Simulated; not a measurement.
# Energy of HfO2 along a shift of atoms along one path

System: HfO2 (6 atoms in the cell).
Method: DFT r2SCAN, scalar-relativistic, plane waves, PAW, no spin polarisation.

The 8 runs differ only in the geometry, by a shift of atoms along one path in a fixed cell. The shift s is measured from run 5: Hf2 moves along the Cartesian direction (0.00, 0.00, −1.00), and Hf1, O3, O4, O5 and O6 with it in fixed proportion. The structure derives from a Materials Project entry.

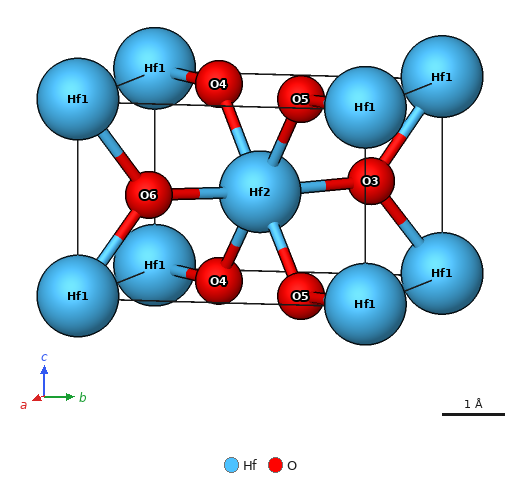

Figure 1. The structure of run 5 (ball-and-stick view of the cell of the calculation, seen slightly off an axis; atoms are numbered from 1 in the order of the input). An atom can appear more than once, as a periodic image.

**Input of run 5**
```yaml
crystal:
  lattice:
    - [4.8382036322, 0.0, 0.0]
    - [0.0, 4.8382036322, 0.0]
    - [0.0, 0.0, 3.2203479185]
  atoms:
    - { symbol: Hf, position: [0.0, 0.0, 0.0139736454] }
    - { symbol: Hf, position: [0.5, 0.5, 0.4860263546] }
    - { symbol: O, position: [0.1949191829, 0.8050808171, 0.5049079909] }
    - { symbol: O, position: [0.3050808171, 0.3050808171, -0.0049079909] }
    - { symbol: O, position: [0.6949191829, 0.6949191829, -0.0049079909] }
    - { symbol: O, position: [0.8050808171, 0.1949191829, 0.5049079909] }
basis:
  ecutwfc: 500
kpoints:
  mp_grid: { grid: [6, 6, 8] }
hamiltonian:
  xc: r2scan
scf:
  occupations: { method: gaussian, width: 0.05 }
output:
  forces: true
  stress: true
  eigenvalues: true
```

Command:
```bash
dft run input.yaml --threads 2 --pin off --max-ram 5120MiB --backend cpu --events-out ev --progress --plain --runs-dir out
```

Run 6 differs from it as follows:
```diff
-    - { symbol: Hf, position: [0.0, 0.0, 0.0139736454] }
-    - { symbol: Hf, position: [0.5, 0.5, 0.4860263546] }
-    - { symbol: O, position: [0.1949191829, 0.8050808171, 0.5049079909] }
-    - { symbol: O, position: [0.3050808171, 0.3050808171, -0.0049079909] }
-    - { symbol: O, position: [0.6949191829, 0.6949191829, -0.0049079909] }
-    - { symbol: O, position: [0.8050808171, 0.1949191829, 0.5049079909] }
+    - { symbol: Hf, position: [0.0, 0.0, 0.0232894091] }
+    - { symbol: Hf, position: [0.5, 0.5, 0.4767105909] }
+    - { symbol: O, position: [0.1949191829, 0.8050808171, 0.5081799849] }
+    - { symbol: O, position: [0.3050808171, 0.3050808171, -0.0081799849] }
+    - { symbol: O, position: [0.6949191829, 0.6949191829, -0.0081799849] }
+    - { symbol: O, position: [0.8050808171, 0.1949191829, 0.5081799849] }
```

**Results, with one run withheld**

```csv
run,shift s of Hf2 (Å),"free energy per atom, from the lowest run given (meV)",pressure (GPa),gap on the mesh (eV),force along the path (eV/Å)
1,−0.1650,15.11,0.42,4.61,1.575
2,−0.1050,3.52,0.10,4.55,0.757
3,−0.0300,0.00,0.00,4.53,−0.187
4,−0.0150,0.70,0.02,4.54,−0.374
5,0.0000,1.87,0.05,4.54,−0.564
6,0.0300,?,?,?,?
7,0.0450,8.29,0.23,4.58,−1.155
8,0.0600,11.44,0.32,4.59,−1.362
```

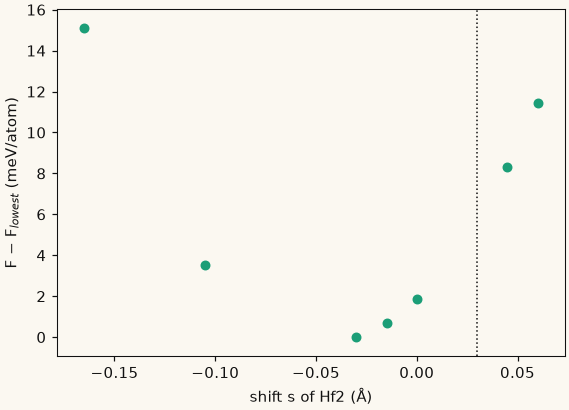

Figure 2. Free energy per atom of the runs given; the dotted line marks run 6.

Estimate the energy of run 6 from the others.

A cubic polynomial in the coordinate, fitted to the 7 runs given, misses them by at most 0.04 meV per atom. With x = s + 0.0300, it reads F = −0.031956 + 32.333 x + 1060.2 x² − 73.229 x³ (meV per atom). At run 6 it gives 5.71 meV per atom, and the run itself gives 5.66. The slope of the fit gives a force −dF/ds of −0.953 eV/Å along the path (summed over the atoms that move), and the printed forces give −0.953 eV/Å. The fit has its minimum at s = −0.0452 Å. The gap on the mesh lies between 4.53 eV (run 3) and 4.61 eV (run 1); run 6 has 4.56 eV. These are gaps of this functional on this mesh, which can miss the band edges; they aren't the measured gap.

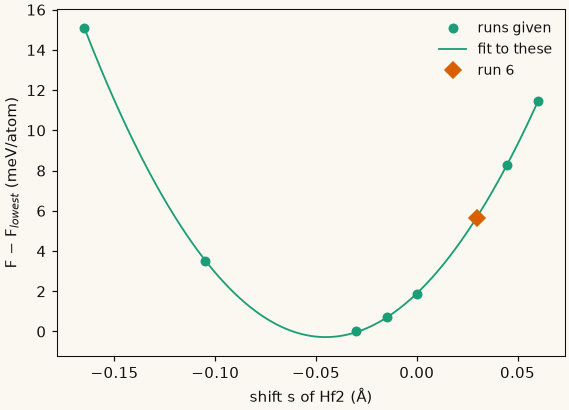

Figure 3. The fit and the withheld run.

**Output, shortened to warnings, some set-up lines, iterations and results (run 6)**
```
Basis set: ecut = 500 eV, 1931 PW (Γ), exchange–correlation on 144×144×96 points (64 copies of the dense FFT grid, shifted against one another)
Symmetry: 8 space group operations
k-points: 50 of 288 (time reversal used)
Initial density: superposition of atomic densities (neutral atoms: chi_scale 0, normalization atom), corrected by the library's trained network
[...]
SCF iter   1: F=—  HF=-33752.528971 eV  |F-HF|=—  |Δ(HF+E_count)|=         —  Δρ=1.09e-2  dr2=7.81e-2  dr2_τ=4.03e-1  ethr=1.77e-3  ⟨swp⟩=5.8  Hψ=7625  notcnv=0  defer=8
SCF iter   2: F=—  HF=-33752.587329 eV  |F-HF|=—  |Δ(HF+E_count)|=   5.84e-2  Δρ=5.37e-3  dr2=1.65e-2  dr2_τ=3.06e-3  ethr=1.03e-4  ⟨swp⟩=2.0  Hψ=4910  notcnv=0  defer=91
SCF iter   3: F=—  HF=-33752.586273 eV  |F-HF|=—  |Δ(HF+E_count)|=   1.06e-3  Δρ=3.40e-3  dr2=4.14e-3  dr2_τ=7.72e-4  ethr=2.18e-5  ⟨swp⟩=2.0  Hψ=3266  notcnv=0  defer=41
SCF iter   4: F=—  HF=-33752.586246 eV  |F-HF|=—  |Δ(HF+E_count)|=   2.62e-5  Δρ=8.37e-4  dr2=5.28e-4  dr2_τ=9.89e-5  ethr=5.45e-6  ⟨swp⟩=2.4  Hψ=3629  notcnv=0  defer=41
SCF iter   5: F=—  HF=-33752.586234 eV  |F-HF|=—  |Δ(HF+E_count)|=   1.28e-5  Δρ=2.19e-4  dr2=2.05e-5  dr2_τ=3.10e-6  ethr=6.95e-7  ⟨swp⟩=2.0  Hψ=3864  notcnv=0  defer=41
SCF iter   6: F=—  HF=-33752.586257 eV  |F-HF|=—  |Δ(HF+E_count)|=   2.32e-5  Δρ=6.34e-5  dr2=2.53e-6  dr2_τ=2.76e-7  ethr=2.69e-8  ⟨swp⟩=2.0  Hψ=3082  notcnv=0  defer=41
SCF iter   7: F=—  HF=-33752.586257 eV  |F-HF|=—  |Δ(HF+E_count)|=   2.19e-7  Δρ=1.63e-5  dr2=2.30e-7  dr2_τ=1.74e-8  ethr=3.33e-9  ⟨swp⟩=2.0  Hψ=3696  notcnv=0  defer=41
SCF iter   8: F=-33752.586257 eV  HF=-33752.586257 eV  |F-HF|=8.29e-10  |Δ(HF+E_count)|=   5.52e-9  Δρ=2.08e-6  dr2=4.43e-9  dr2_τ=3.89e-10  ethr=1.32e-10  ⟨swp⟩=7.9  Hψ=9011 …
SCF 1 converged in 8 iterations: F = -33752.586257 eV  dr2 = 4.43e-9
SCF converged after 8 iterations
Free energy (F): -33752.586257 eV
Harris-Foulkes:  -33752.586257 eV  (|F-HF|=8.29e-10)
Internal energy: -33752.586257 eV  (E = F + TS)
E sigma→0 (E₀):  -33752.586257 eV
Fermi energy:    14.290060 eV
--- Per-component energies (eV) ---
  E_band       = -181.816859
  E_kinetic    = 1546.959412
  E_local      = -13029.212372  (includes V_loc(G=0)·N_el)
  E_nonlocal   = -2303.989282
  E_hartree    = 5930.604842
  E_xc         = -860.732626
  E_vxc        = -1009.423919  (∫ρ·V_xc dr)
  E_paw        = -14544.328513  (= ΣΔE_a)
  E_vpaw       = 2696.834704  (= ΣTr[D̂ρ^β])
  E_aug_tail   = 0.004043  (compensation charges beyond the density's cutoff)
  E_vtau       = 55.797062  (kinetic-family band-sum trace: ∫τ·v_τ [+ j·A + Jᵃ·Aᵃ] dr)
  E_ewald      = -10492.407039
  E_core_change = 0.515280  (= ΣΔE_core)
  E_smearing   = -0.000000  (= −TS)
  E_closure    = 0.000000  (closes the sum)
  Σ components = -33752.586257   (vs F -33752.586257, Δ=0.00e0)
--- Forces (eV/Å), atoms counted from 1 ---
  atom   1  Hf     0.00000000     0.00000000    -0.46686008
  atom   2  Hf     0.00000000     0.00000000     0.46686008
  atom   3  O      0.04591621    -0.04591621    -0.01384607
  atom   4  O     -0.04591621    -0.04591621     0.01384607
  atom   5  O      0.04591621     0.04591621     0.01384607
  atom   6  O     -0.04591621     0.04591621    -0.01384607
  max |Σ_I F_I| component: 4.86e-17 eV/Å
--- Stress (GPa, compression-positive) ---
        0.068239       0.000000       0.000000
        0.000000       0.068239      -0.000000
        0.000000      -0.000000       0.341795
  P = ⅓ Tr σ = 0.1594 GPa (1.594 kbar)
```

Notes: Spin–orbit coupling is left out, which matters for Hf.

Cost: 8 timed runs behind this (r2SCAN single point; inputs of 6 atoms) needed 18 to 19 s of wall time each (median 18 s), on 2 threads of Arm Neoverse V2. The hosts were shared, and the program was a development build.
